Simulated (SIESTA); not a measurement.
## Energy of NiO2 along an even scaling of the cell

System: NiO2 (R-3m, 3 atoms in the cell).
Method: Kohn-Sham DFT of a periodic cell, PBEsol, PseudoDojo 0.4 standard, converted to PSML, spin-polarised (SIESTA 5.4.2).

The 7 runs differ only in the geometry, by an even scaling of the cell at fixed fractional positions. The structure derives from a Materials Project entry.

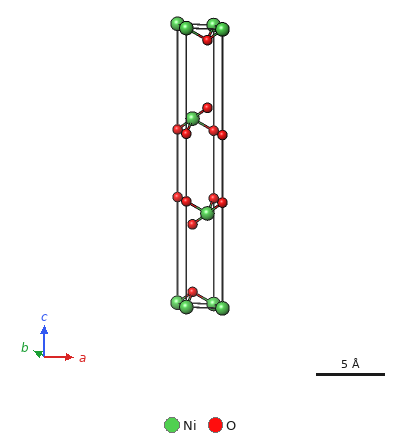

Figure 1. The structure of run 4 (ball-and-stick view of the cell 3 times as large as that of the calculation, set on its symmetry axes, seen slightly off an axis). An atom can appear more than once, as a periodic image.

**Input of run 4**
```
SystemName                      NiO2
SystemLabel                     NiO2
NumberOfSpecies                 2
NumberOfAtoms                   3
%block ChemicalSpeciesLabel
  1  28 Ni
  2   8 O
%endblock ChemicalSpeciesLabel

LatticeConstant                 1.0 Ang
%block LatticeVectors
     1.4021288975     0.8095194964     6.9742947559
    -1.4021288975     0.8095194964     6.9742947559
     0.0000000000    -1.6190389928     6.9742947559
%endblock LatticeVectors
AtomicCoordinatesFormat         Fractional
%block AtomicCoordinatesAndAtomicSpecies
     0.0000000000     0.0000000000     0.0000000000  1  Ni
     0.3787890000     0.3787890000     0.3787890000  2  O
     0.6212110000     0.6212110000     0.6212110000  2  O
%endblock AtomicCoordinatesAndAtomicSpecies

%block kgrid.MonkhorstPack
   11   0   0  0.0
    0  11   0  0.0
    0   0  11  0.0
%endblock kgrid.MonkhorstPack
XC.Functional                   GGA
XC.Authors                      PBEsol
PAO.BasisSize                   DZP
PAO.EnergyShift                 0.003 Ry
Mesh.Cutoff                     800 Ry
Spin                            polarized
%block DM.InitSpin
    1   1.000
    2   0.000
    3   0.000
%endblock DM.InitSpin
OccupationFunction              FD
ElectronicTemperature           0.05 eV
MaxSCFIterations                200
SCF.MustConverge                false
SCF.Mixer.Method                Pulay
SCF.Mixer.Weight                0.1
SCF.Mixer.History               10
SCF.DM.Tolerance                5.0e-05
SCF.H.Tolerance                 1.0e-03 eV
WriteForces                     true
Charge.Mulliken                 end
%block PAO.Basis
  Ni 5
  n=3 0 2
    2.437 0.000
  n=4 0 2
    7.067 0.000
  n=3 1 2
    2.721 0.000
  n=4 1 1
    7.067
  n=3 2 2
    4.466 0.000
%endblock PAO.Basis
```

Command:
```bash
siesta NiO2.fdf > NiO2.out 2>&1
```

Run 3 differs from it as follows:
```diff
-     1.4021288975     0.8095194964     6.9742947559
-    -1.4021288975     0.8095194964     6.9742947559
-     0.0000000000    -1.6190389928     6.9742947559
+     1.3927183529     0.8040863159     6.9274859982
+    -1.3927183529     0.8040863159     6.9274859982
+     0.0000000000    -1.6081726319     6.9274859982
```

**Results, with one run withheld**

| run | volume per atom (Å³) | free energy per atom, from the lowest run given (meV) | pressure (GPa) | gap on the mesh (eV) |
| --- | --- | --- | --- | --- |
| 1 | 14.882 | 12.59 | 6.77 | 1.30 |
| 2 | 15.199 | 2.56 | 3.47 | 1.27 |
| 3 | 15.516 | ? | ? | ? |
| 4 | 15.832 | 0.00 | −2.05 | 1.20 |
| 5 | 16.149 | 6.56 | −4.53 | 1.17 |
| 6 | 16.466 | 17.65 | −6.58 | 1.14 |
| 7 | 16.782 | 32.40 | −8.32 | 1.11 |

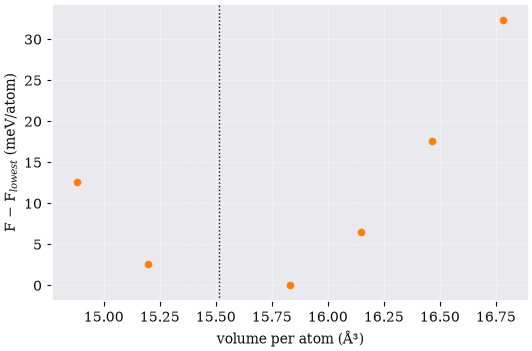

Figure 2. Free energy per atom of the runs given; the dotted line marks run 3.

Fit the runs given and predict run 3.

A cubic polynomial in V^(−2/3) (the Birch–Murnaghan form), fitted to the 6 runs given, misses them by at most 0.11 meV per atom. With x = V^(−2/3) − 0.15841 Å⁻², it reads F = 0.47099 − 2163.2 x + 5.6784e+05 x² + 6.119e+05 x³ (meV per atom). At run 3 it gives −1.47 meV per atom, and the run itself gives −1.44. The slope of the fit gives a pressure −dF/dV of 0.56 GPa there, and the run prints 0.62 GPa. The two needn't agree exactly: the fit is approximate, and the printed stress carries an error of its own. The fit has its minimum at 15.580 Å³ per atom, where V d²F/dV² gives 134 GPa. Cell shape and fractional positions are held, so this is the stiffness under even scaling; the relaxed bulk modulus wasn't computed and can be far lower in a crystal of layers, chains or molecules like this one. The gap on the mesh goes, without turning, from 1.30 eV in run 1 to 1.11 eV in run 7; run 3 has 1.23 eV. These are gaps of this functional on this mesh, which can miss the band edges; they aren't the measured gap.

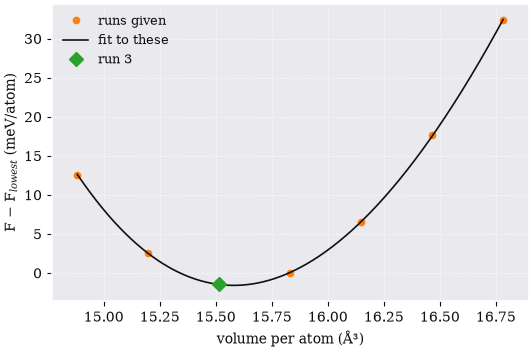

Figure 3. The fit and the withheld run.

**Some lines of the output (run 3)**
```
[...]
outcell: Cell volume (Ang**3)        :     46.5471
stepf: Fermi-Dirac step function
siesta: Etot    =     -5429.814916
siesta: FreeEng =     -5429.815441
        iscf     Eharris(eV)        E_KS(eV)     FreeEng(eV)     dDmax    Ef(eV) dHmax(eV)
siesta: E_KS(eV) =            -5455.8762
siesta: E_KS - E_eggbox =     -5455.8762
siesta: Etot    =     -5455.876209
siesta: FreeEng =     -5455.876210
siesta:         Fermi =      -6.665464
siesta: Cell volume =         46.547127 Ang**3
    Orbital volume contribution        =           1.300666 eV
```

Notes: Points of doubt noted for this run: mulliken charges of long orbitals. Semilocal DFT without U tends to delocalise the d electrons of such compounds and to underestimate the gap. With a small basis of atomic orbitals these values can differ much from converged plane-wave results.

Timing: 7 timed runs behind this (PBEsol single point; inputs of 3 atoms) took 5.5 to 6.2 min of wall time each (median 5.8 min), on one thread of Arm Neoverse V1. The hosts were shared, so the times are rough.
